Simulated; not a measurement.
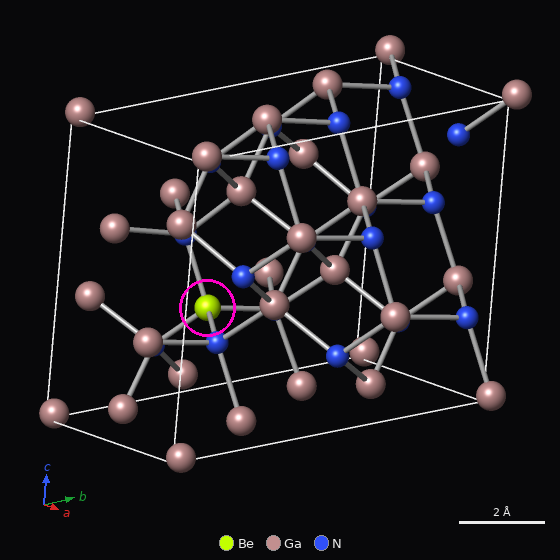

The image is a ball-and-stick drawing of a crystal, viewed slightly off an axis. One supercell is framed, with atoms on its boundary repeated. The host is GaN, in a cell of 36 sites, and the cell carries a charge of -1. A ring marks the defect's site.

What imperfection does the supercell contain?

Beryllium on a gallium site (a substitutional impurity). It is bonded to four N in a tetrahedral arrangement at about 1.8 Å.

The atoms were relaxed in the host's cell with DFT PBEsol, scalar-relativistic, plane waves, PAW.

The PBEsol relaxation behind this (36 atoms in its input) took 14 s of wall time on 8 threads of Arm Neoverse V1, with a peak memory of 1.1 GiB. The machine was shared with other jobs. The program was a development build.
